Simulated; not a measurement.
**Ta12S: single-point calculation**

Ta12S (slab, 13 atoms in the cell), computed with DFT, PBE, plane waves, PAW, PAW set soft_1, no spin polarisation.

The structure derives from an entry of the Crystallography Open Database. Figures and captions count atoms from 1; the log counts them from 0 in places.

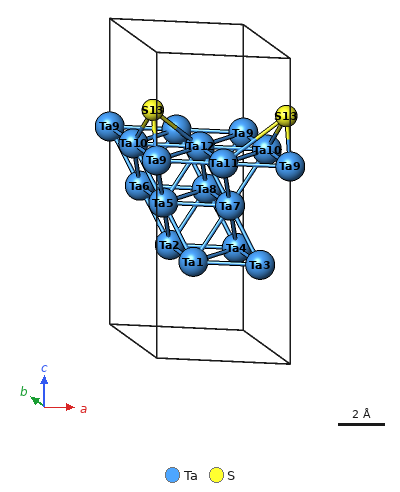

**Figure 1.** The structure as given in the input (ball-and-stick view of the cell of the calculation, with the vacuum cut short, seen slightly off an axis; atoms are numbered from 1 in the order of the input).

## Key numbers

- outcome: converged
- electrons treated: 162
- free energy: −120090.6524 eV
- Fermi energy: 3.898 eV
- gap on the k-point mesh: none (metallic)
- largest force (length of the vector): 1.472 eV/Å
- hardware: 4 threads of Arm Neoverse N1, 98 GiB of memory available, shared host
- wall time: 54 s (CPU time 3.5 min)
- peak memory: 1.7 GiB

## Notes

Settings noted for this run: basis.ecutwfc set to 29.4 Ry (from 420). These settings are looser than, or depart from, a standard set-up, so the numbers are not reference values for this system. Warnings of the run: the cutoff is below the recommended one. Spin–orbit coupling is left out, which matters for Ta.

## Input file
```yaml
crystal:
  lattice:
    - [5.9723607034, 0.0, 0.0]
    - [-2.9861803517, 5.1722160897, 0.0]
    - [0.0, 0.0, 20.3075820724]
  atoms:
    - { symbol: Ta, position: [0.3333333333, 0.1666666667, 0.1969707662] }
    - { symbol: Ta, position: [0.3333333333, 0.6666666667, 0.1969707662] }
    - { symbol: Ta, position: [0.8333333333, 0.1666666667, 0.1969707662] }
    - { symbol: Ta, position: [0.8333333333, 0.6666666667, 0.1969707662] }
    - { symbol: Ta, position: [0.1666666667, 0.3333333333, 0.3153261433] }
    - { symbol: Ta, position: [0.1666666667, 0.8333333333, 0.3153261433] }
    - { symbol: Ta, position: [0.6666666667, 0.3333333333, 0.3153261433] }
    - { symbol: Ta, position: [0.6666666667, 0.8333333333, 0.3153261433] }
    - { symbol: Ta, position: [0.0, 0.0, 0.4337090472] }
    - { symbol: Ta, position: [0.0, 0.5, 0.4337090472] }
    - { symbol: Ta, position: [0.5, 0.0, 0.4337090472] }
    - { symbol: Ta, position: [0.5, 0.5, 0.4337090472] }
    - { symbol: S, position: [0.0, 0.0833333333, 0.5409372104] }
basis:
  ecutwfc: "29.4 Ry"
kpoints:
  mp_grid: { grid: [6, 6, 1] }
hamiltonian:
  xc: pbe
  pseudopotentials: { kind: paw, paw: { folder: soft_1 } }
scf:
  occupations: { method: gaussian, width: 0.1 }
output:
  forces: true
  eigenvalues: true
efield:
  axis: 3
  dipole_correction: true
  ramp_width: 0.04
```

Command:
```bash
dft run input.yaml --threads 4 --pin off --max-ram 12288MiB --backend cpu --events-out ev --progress --plain --runs-dir out
```

## The program's output
```
Warning: basis.ecutwfc = 400.00737781602356 eV is below the records' recommended 420 eV, and the density's cutoff is lower with it unless basis.ecutrho_ratio is high enough to keep the records' density cutoff: compare with a run at a higher cutoff
Engine: dft, aarch64-unknown-linux-gnu
Pseudopotentials: kind: paw
Pseudopotential: Ta, paw, valence charge 13, recommended cutoff 420 eV (normal), [file]
Pseudopotential: S, paw, valence charge 6, recommended cutoff 420 eV (normal), [file]
Functional definition: PBE
  parameter kappa = 0.804
  parameter beta = 0.06672455060314922
  exchange = pbe_x(kappa = kappa, mu = beta*pi^2/3)
  correlation = pbe_c(beta = beta)
Crystal: 13 atoms, lattice volume = 627.308 Å³
Basis set: ecut = 400.00737781602356 eV, 11359 PW (Γ), exchange–correlation on 80×80×270 points (8 copies of the dense FFT grid, shifted against one another)
Bands: 98, of which v1, the nominal top of the filled ones, is band 81 counted from 1 (80 counted from 0)
Symmetry: 1 space group operations
Space group: P1 (ITA 1), of the structure as read, at distance tolerance 8.6e-5 Å
k-points: 20 of 36 (time reversal used)
Non-local potential: Ta, projectors of the file, l = 0: 3, l = 1: 2, l = 2: 2, l = 3: 1
Non-local potential: S, projectors of the file, l = 0: 2, l = 1: 2, l = 2: 1
PAW form: soft (Blöchl's): semilocal exchange-correlation on the pseudo side does not see the compensation charge
PAW one-centre angular grid: Ta, 590 points (default); XC on 64 Gauss nodes
PAW one-centre angular grid: S, 110 points (default); XC on 64 Gauss nodes
Initial density: superposition of atomic densities (neutral atoms: chi_scale 0, normalization atom)
Initial wavefunctions: pseudopotential atomic-orbital guess
Functional: x = pbe(κ = 0.804, μ = 0.2195149727645171), c = pbe(β = 0.06672455060314922)
SCF iter   1: F=—  HF=-120097.501487 eV  |F-HF|=—  |Δ(HF+E_count)|=         —  Δρ=3.85e-2  dr2=7.34e1  ethr=3.10e-3  p=0.000 e·Å  D=9.01e-6 V/Å  ΔV_dip=-0.00 eV  dr2_dipole=1.45e0  V_vac-E_F(+/−)=6.95/6.95 eV  ⟨swp⟩=8.8  Hψ=9391  notcnv=0
efield: sawtooth ramp at fractional position 0.8490 (placed from the atoms, in the widest stretch of the axis that holds none; the zero of the levels goes with the place), width 0.0400; the density the first Hamiltonian is built on has a dipole p = 0.000 e·Å; the dipole correction subtracts the counter field D = 9.01e-6 V/Å, which shifts the + side's vacuum level by -0.00 eV against the − side's; the planar-averaged density in the ramp window peaks in size at 7.2e-6 e/Å³
preconditioner: auto → LDOS  [metal: Δε(μ)=0.011 eV  Ē_g=3.978 eV  σ=0.100 eV  W_gap=0.06  n_scr=98 (ndim 8)  ℏωp=12.0 eV  f_vac=0.511  D(μ)=14.43/eV (n_scr^D=78)  β→1.0]
SCF iter   2: F=—  HF=-120092.962028 eV  |F-HF|=—  |Δ(HF+E_count)|=    4.54e0  Δρ=2.59e-2  dr2=3.31e1  ethr=3.10e-3  p=-0.041 e·Å  D=-1.17e-2 V/Å  ΔV_dip=0.24 eV  dr2_dipole=8.44e-1  V_vac-E_F(+/−)=3.73/3.49 eV  ⟨swp⟩=4.5  Hψ=4879  notcnv=0  defer=98
SCF iter   3: F=—  HF=-120090.697680 eV  |F-HF|=—  |Δ(HF+E_count)|=    2.26e0  Δρ=6.38e-3  dr2=9.30e-1  ethr=3.10e-3  p=-0.046 e·Å  D=-1.32e-2 V/Å  ΔV_dip=0.27 eV  dr2_dipole=1.06e-1  V_vac-E_F(+/−)=5.30/5.03 eV  ⟨swp⟩=3.9  Hψ=4375  notcnv=0  defer=111
SCF iter   4: F=—  HF=-120090.653327 eV  |F-HF|=—  |Δ(HF+E_count)|=   4.44e-2  Δρ=2.29e-3  dr2=1.27e-1  ethr=5.74e-4  p=-0.045 e·Å  D=-1.31e-2 V/Å  ΔV_dip=0.27 eV  dr2_dipole=2.40e-2  V_vac-E_F(+/−)=5.00/4.74 eV  ⟨swp⟩=2.0  Hψ=2723  notcnv=0  defer=111
SCF iter   5: F=—  HF=-120090.652408 eV  |F-HF|=—  |Δ(HF+E_count)|=   9.19e-4  Δρ=8.90e-4  dr2=8.65e-3  ethr=7.86e-5  p=-0.051 e·Å  D=-1.46e-2 V/Å  ΔV_dip=0.30 eV  dr2_dipole=7.69e-5  V_vac-E_F(+/−)=5.00/4.70 eV  ⟨swp⟩=2.0  Hψ=2487  notcnv=0  defer=111
SCF iter   6: F=—  HF=-120090.651922 eV  |F-HF|=—  |Δ(HF+E_count)|=   4.86e-4  Δρ=2.82e-4  dr2=1.67e-3  ethr=5.34e-6  p=-0.055 e·Å  D=-1.57e-2 V/Å  ΔV_dip=0.32 eV  dr2_dipole=7.35e-4  V_vac-E_F(+/−)=5.00/4.68 eV  ⟨swp⟩=3.1  Hψ=3922  notcnv=0  defer=111
SCF iter   7: F=—  HF=-120090.652076 eV  |F-HF|=—  |Δ(HF+E_count)|=   1.54e-4  Δρ=1.31e-4  dr2=1.56e-4  ethr=1.03e-6  p=-0.058 e·Å  D=-1.66e-2 V/Å  ΔV_dip=0.34 eV  dr2_dipole=5.26e-5  V_vac-E_F(+/−)=5.00/4.66 eV  ⟨swp⟩=1.3  Hψ=1935  notcnv=0  defer=111
SCF iter   8: F=—  HF=-120090.652144 eV  |F-HF|=—  |Δ(HF+E_count)|=   6.79e-5  Δρ=4.21e-5  dr2=4.52e-5  ethr=9.64e-8  p=-0.060 e·Å  D=-1.74e-2 V/Å  ΔV_dip=0.35 eV  dr2_dipole=7.25e-6  V_vac-E_F(+/−)=5.00/4.64 eV  ⟨swp⟩=2.0  Hψ=2488  notcnv=0  defer=111
SCF iter   9: F=—  HF=-120090.652438 eV  |F-HF|=—  |Δ(HF+E_count)|=   2.94e-4  Δρ=1.36e-5  dr2=5.97e-6  ethr=2.79e-8  p=-0.061 e·Å  D=-1.75e-2 V/Å  ΔV_dip=0.36 eV  dr2_dipole=7.52e-7  V_vac-E_F(+/−)=5.00/4.64 eV  ⟨swp⟩=1.7  Hψ=2129  notcnv=0  defer=111
SCF iter  10: F=—  HF=-120090.652439 eV  |F-HF|=—  |Δ(HF+E_count)|=   6.58e-7  Δρ=3.87e-6  dr2=1.91e-7  ethr=3.68e-9  p=-0.061 e·Å  D=-1.76e-2 V/Å  ΔV_dip=0.36 eV  dr2_dipole=4.41e-9  V_vac-E_F(+/−)=5.00/4.64 eV  ⟨swp⟩=2.0  Hψ=2482  notcnv=0  defer=111
SCF iter  11: F=-120090.652439 eV  HF=-120090.652439 eV  |F-HF|=2.85e-9  |Δ(HF+E_count)|=   8.71e-8  Δρ=9.89e-7  dr2=1.75e-8  ethr=6.17e-11  p=-0.061 e·Å  D=-1.76e-2 V/Å  ΔV_dip=0.36 eV  dr2_dipole=1.85e-9  V_vac-E_F(+/−)=5.00/4.64 eV  ⟨swp⟩=17.1  Hψ=10278  notcnv=0
SCF 1 converged in 11 iterations: F = -120090.652439 eV  dr2 = 1.75e-8
  greatest PAW one-centre occupation: 0.999 electrons in one spin orbital (limit 2), on the Ta atom at site 6 (counted from 0), in its partial waves of l = 0
```

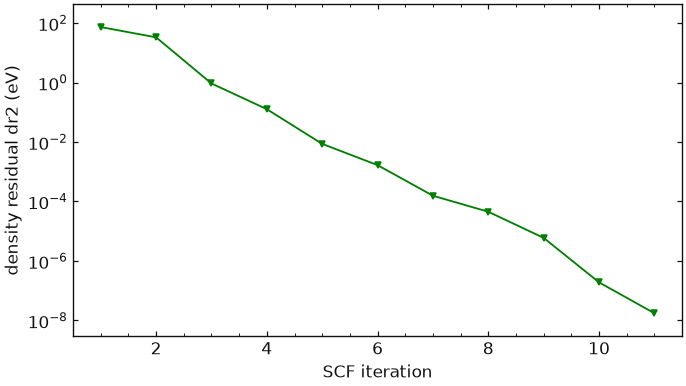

**Figure 2.** Convergence of the self-consistent field: density residual dr2 against the SCF iteration. The residual falls at every step.

```
SCF converged after 11 iterations
Free energy (F): -120090.652439 eV
Harris-Foulkes:  -120090.652439 eV  (|F-HF|=2.85e-9)
Internal energy: -120090.546393 eV  (E = F + TS)
E sigma→0 (E₀):  -120090.599416 eV
Entropy (-TS):   -0.106046 eV (-8.157 meV/atom)
Fermi energy:    3.898304 eV
Dipole field:    D = -0.017585 V/Å  (p = -0.060963 e·Å, saw-weighted, corrected)
Work function:   Φ+ = 4.9972 eV   Φ− = 4.6400 eV
Levels:          The Fermi level and band energies are counted from a zero that moves with the ramp; work functions are not
--- Per-component energies (eV) ---
  E_band       = -3629.921082
  E_kinetic    = 4790.763083
  E_local      = -111802.813804  (includes V_loc(G=0)·N_el)
  E_nonlocal   = -97.556603
  E_hartree    = 53793.118896
  E_xc         = -3924.309077
  E_vxc        = -2859.914937  (∫ρ·V_xc dr)
  E_paw        = -100262.051181  (= ΣΔE_a)
  E_vpaw       = -1243.994306  (= ΣTr[D̂ρ^β])
  E_aug_tail   = 0.001366  (compensation charges beyond the density's cutoff)
  E_efield     = 0.000536  (sawtooth field / dipole correction)
  E_vefield    = -2.617479  (∫n·V_field dr)
  E_ewald      = 37412.300391
  E_smearing   = -0.106046  (= −TS)
  E_closure    = -0.000000  (closes the sum)
  Σ components = -120090.652439   (vs F -120090.652439, Δ=0.00e0)
--- Forces (eV/Å), atoms counted from 1 ---
  atom   1  Ta    -0.10106068    -0.08880586    -0.11202118
  atom   2  Ta    -0.02300759     0.02019354    -0.13765283
  atom   3  Ta     0.10100136    -0.06364362    -0.12367301
  atom   4  Ta     0.01486241     0.13885040    -0.12988779
  atom   5  Ta    -0.00491495     0.20454568    -0.10163354
  atom   6  Ta     0.14914958    -0.04889191    -0.24808611
  atom   7  Ta    -0.02484772     0.00837479     0.26913372
  atom   8  Ta    -0.19721240    -0.06777190    -0.19051615
  atom   9  Ta     0.55766859    -0.76729816     1.12585709
  atom  10  Ta    -0.19040791     0.27593615     0.05765172
  atom  11  Ta    -0.20239836    -0.29539792    -0.24700583
  atom  12  Ta     0.36023363    -0.02416071    -0.15929586
  atom  13  S     -0.43907054     0.70807339    -0.00296445
  max |Σ_I F_I| component: 9.42e-5 eV/Å
--- Band table (eV; the first three rows and the last of 20) ---
  k-point 0: bands = ["-64.0313", "-63.9898", "-63.9711", "-63.8987", "-63.8434", "-63.8362", "-63.8278", "-63.7932", "-63.7339", "-63.7091", "-63.6918", "-63.6891", "-30.8662", "-30.8507", "-30.8328", "-30.8274", "-30.7962", "-30.7863", "-30.7403", "-30.7157", "-30.7118", "-30.7073", "-30.5480", "-30.4824", "-30.4751", "-30.3771", "-30.3183", "-30.3129", "-30.3088", "-30.2874", "-30.1944", "-30.1869", "-30.1396", "-30.1248", "-30.1194", "-30.0973", "-30.0639", "-30.0623", "-30.0073", "-30.0035", "-30.0013", "-29.9932", "-29.9894", "-29.9875", "-29.9376", "-29.9373", "-29.8409", "-29.8370", "-8.4683", "-3.6297", "-2.0192", "-0.9828", "-0.3885", "-0.3609", "-0.3361", "-0.2004", "-0.1535", "-0.1355", "0.4369", "0.4732", "0.5115", "0.6997", "0.7489", "0.7678", "1.1476", "1.1934", "1.3064", "2.1168", "2.5025", "2.5628", "3.3059", "3.4902", "3.5948", "3.6667", "3.7967", "3.9041", "3.9812", "4.0250", "4.1857", "4.1870", "4.3129", "4.4671", "4.4680", "4.5020", "4.5060", "4.5156", "4.6814", "4.6822", "4.7898", "4.8998", "5.1820", "5.2762", "5.6886", "5.9618", "6.0677", "6.2078", "6.3252", "6.4527"]
  k-point 1: bands = ["-64.0290", "-63.9898", "-63.9732", "-63.8947", "-63.8460", "-63.8363", "-63.8294", "-63.7917", "-63.7336", "-63.7094", "-63.6936", "-63.6892", "-30.8388", "-30.8233", "-30.8092", "-30.7923", "-30.7739", "-30.7588", "-30.7136", "-30.6869", "-30.6852", "-30.6654", "-30.5453", "-30.4898", "-30.4874", "-30.3965", "-30.3301", "-30.3109", "-30.3061", "-30.2748", "-30.2109", "-30.1945", "-30.1708", "-30.1686", "-30.1186", "-30.0859", "-30.0756", "-30.0555", "-30.0376", "-30.0265", "-30.0201", "-30.0139", "-30.0034", "-29.9874", "-29.9576", "-29.9497", "-29.8857", "-29.8503", "-8.4637", "-3.3947", "-1.7897", "-0.7365", "-0.4685", "-0.2286", "-0.2050", "-0.1211", "-0.0246", "0.0426", "0.4710", "0.5843", "0.7083", "0.8459", "0.8867", "0.9433", "1.2186", "1.2957", "1.3803", "2.1615", "2.4495", "2.5645", "3.1854", "3.4368", "3.5588", "3.6211", "3.6946", "3.7427", "3.7796", "3.8333", "3.9311", "4.2032", "4.3383", "4.3876", "4.3966", "4.4172", "4.5524", "4.5752", "4.5847", "4.6177", "4.6911", "4.9017", "4.9174", "5.0283", "5.2717", "5.5957", "5.6904", "5.9565", "6.2737", "6.3778"]
  k-point 2: bands = ["-64.0236", "-63.9896", "-63.9781", "-63.8838", "-63.8549", "-63.8363", "-63.8315", "-63.7887", "-63.7326", "-63.7100", "-63.6976", "-63.6893", "-30.7874", "-30.7606", "-30.7488", "-30.7228", "-30.7091", "-30.6859", "-30.6505", "-30.6228", "-30.6211", "-30.5508", "-30.5407", "-30.5113", "-30.4938", "-30.4336", "-30.3835", "-30.3036", "-30.2922", "-30.2721", "-30.2548", "-30.2360", "-30.2332", "-30.1950", "-30.1716", "-30.1499", "-30.1060", "-30.0938", "-30.0897", "-30.0572", "-30.0538", "-30.0240", "-30.0130", "-30.0038", "-29.9909", "-29.9704", "-29.9570", "-29.8756", "-8.4548", "-2.7399", "-1.1814", "-0.9595", "-0.1565", "-0.0730", "0.1330", "0.1695", "0.3418", "0.4657", "0.6139", "0.7552", "1.0201", "1.0561", "1.3803", "1.4358", "1.5526", "1.6733", "1.6998", "2.2197", "2.4323", "2.5195", "2.7461", "2.9726", "3.0788", "3.0929", "3.2885", "3.4478", "3.6493", "3.7814", "3.7875", "3.8512", "3.8730", "3.9480", "4.0010", "4.0894", "4.1667", "4.3748", "4.4618", "4.5339", "4.6735", "4.8184", "4.8802", "4.9566", "5.0221", "5.2703", "5.5564", "5.7037", "6.0466", "6.2526"]
  k-point 19: bands = ["-64.0107", "-64.0079", "-63.9723", "-63.8746", "-63.8604", "-63.8429", "-63.8287", "-63.7870", "-63.7324", "-63.7107", "-63.6981", "-63.6904", "-30.7412", "-30.7251", "-30.7113", "-30.7076", "-30.6841", "-30.6360", "-30.5861", "-30.5769", "-30.5658", "-30.5591", "-30.5188", "-30.4844", "-30.4640", "-30.4189", "-30.3954", "-30.3446", "-30.3437", "-30.3245", "-30.2949", "-30.2597", "-30.2409", "-30.2083", "-30.1921", "-30.1571", "-30.1491", "-30.1365", "-30.1333", "-30.0828", "-30.0571", "-30.0515", "-30.0255", "-30.0109", "-29.9982", "-29.9833", "-29.9369", "-29.8937", "-8.4504", "-1.8387", "-1.8144", "-0.5037", "-0.4700", "0.3442", "0.3939", "0.4243", "0.5933", "0.6699", "0.7938", "0.8398", "0.9761", "1.2199", "1.7904", "1.8376", "1.9942", "1.9981", "2.0241", "2.1082", "2.4237", "2.5508", "2.5837", "2.6976", "2.7238", "2.7824", "3.0743", "3.1887", "3.2751", "3.2882", "3.3361", "3.4818", "3.5409", "3.6338", "3.7539", "3.8165", "4.1486", "4.1631", "4.2214", "4.4704", "4.5792", "4.9394", "5.0102", "5.0524", "5.5113", "5.5564", "5.8156", "5.8321", "5.8808", "6.0254"]
```
